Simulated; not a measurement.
Si15GeC16 (cell with a defect)

Input file:

```
crystal:
  lattice:
    - [-4.3797259409, -4.3797259409, 4.3797259409]
    - [4.3797259409, 4.3797259409, 4.3797259409]
    - [-4.3797259409, 4.3797259409, -4.3797259409]
  atoms:
    - { symbol: Ge, position: [0.0, 0.25, 0.0] }
    - { symbol: Si, position: [0.25, 0.25, 0.75] }
    - { symbol: Si, position: [0.0, 0.5, 0.75] }
    - { symbol: Si, position: [0.5, 0.25, 0.5] }
    - { symbol: Si, position: [0.25, 0.5, 0.5] }
    - { symbol: Si, position: [0.0, 0.75, 0.5] }
    - { symbol: Si, position: [0.75, 0.25, 0.25] }
    - { symbol: Si, position: [0.5, 0.5, 0.25] }
    - { symbol: Si, position: [0.25, 0.75, 0.25] }
    - { symbol: Si, position: [0.0, 0.0, 0.25] }
    - { symbol: Si, position: [0.75, 0.5, 0.0] }
    - { symbol: Si, position: [0.5, 0.75, 0.0] }
    - { symbol: Si, position: [0.25, 0.0, 0.0] }
    - { symbol: Si, position: [0.75, 0.75, 0.75] }
    - { symbol: Si, position: [0.5, 0.0, 0.75] }
    - { symbol: Si, position: [0.75, 0.0, 0.5] }
    - { symbol: C, position: [0.25, 0.5, 0.25] }
    - { symbol: C, position: [0.5, 0.5, 0.0] }
    - { symbol: C, position: [0.25, 0.75, 0.0] }
    - { symbol: C, position: [0.75, 0.5, 0.75] }
    - { symbol: C, position: [0.5, 0.75, 0.75] }
    - { symbol: C, position: [0.25, 0.0, 0.75] }
    - { symbol: C, position: [0.0, 0.5, 0.5] }
    - { symbol: C, position: [0.75, 0.75, 0.5] }
    - { symbol: C, position: [0.5, 0.0, 0.5] }
    - { symbol: C, position: [0.25, 0.25, 0.5] }
    - { symbol: C, position: [0.0, 0.75, 0.25] }
    - { symbol: C, position: [0.75, 0.0, 0.25] }
    - { symbol: C, position: [0.5, 0.25, 0.25] }
    - { symbol: C, position: [0.0, 0.0, 0.0] }
    - { symbol: C, position: [0.75, 0.25, 0.0] }
    - { symbol: C, position: [0.0, 0.25, 0.75] }
  host:
    lattice:
      - [0.0, 2.1898629705, 2.1898629705]
      - [2.1898629705, 0.0, 2.1898629705]
      - [2.1898629705, 2.1898629705, 0.0]
    atoms:
      - { symbol: Si, position: [0.25, 0.25, 0.25] }
      - { symbol: C, position: [0.0, 0.0, 0.0] }
basis:
  ecutwfc: 420
  xc_grid: 2
kpoints:
  mp_grid: { grid: [2, 2, 2], shift: [0.5, 0.5, 0.5] }
hamiltonian:
  xc: pbe
scf:
  occupations: { method: gaussian, width: 0.02 }
output:
  forces: true
  stress: false
  eigenvalues: true
  charged_corrections: { defect_position: [0.0, 0.25, 0.0] }
  write_density: true
  write_potential: true
  elf: true
  volumetric_format: npy
relax:
  adjacent_minimum: "off"
  f_tol: 0.03
  max_steps: 40
```

Run with:

```sh
dft run input.yaml --threads 8 --pin off --max-ram 16384MiB --backend cpu --events-out ev --progress --plain --runs-dir out
```

The fields are those of the relaxed geometry.

Level of theory: DFT PBE, scalar-relativistic, plane waves, PAW.

Q: Predict the valence pseudo-density and electron localisation function between the atoms.

A: Si–C (1.88 Å): ρ at the midpoint is about 0.9 e/Å³; the ELF peaks at about 0.95 between the atoms, as expected for localised, covalent bonding.
Ge–C (1.97 Å): ρ at the midpoint is about 0.85 e/Å³; the ELF peaks at about 0.85 in the valence shell of C, 0.7 Å from its nucleus, and is about 0.70 at the midpoint.

Q: Does the calculation give a band gap?

A: It is gapped, with a Kohn–Sham gap of 2.6 eV on the k-point mesh (the band edges may lie off the mesh, which would make the gap smaller).

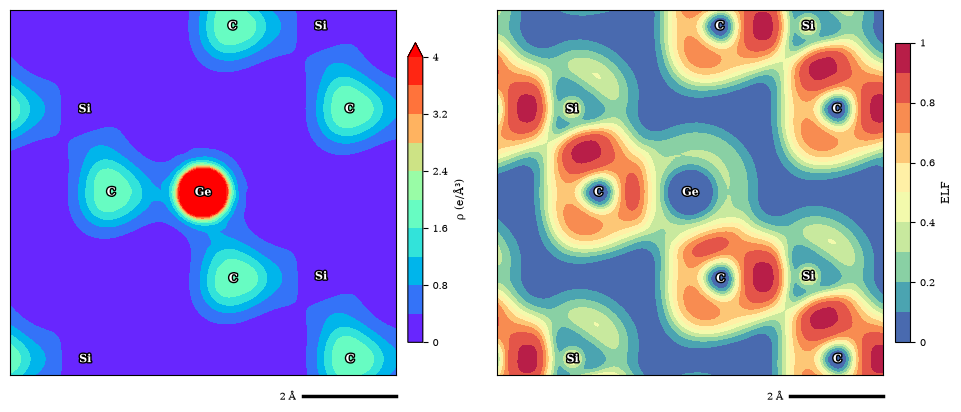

Computed valence pseudo-density and electron localisation function on the (010) plane of the calculation cell, in this order. 

Run time: the PBE relaxation behind this (32 atoms in its input) took 8.7 s of wall time on 8 threads of Arm Neoverse V1, with a peak memory of 0.72 GiB. The machine was shared, so the time is rough. The program was a development build.
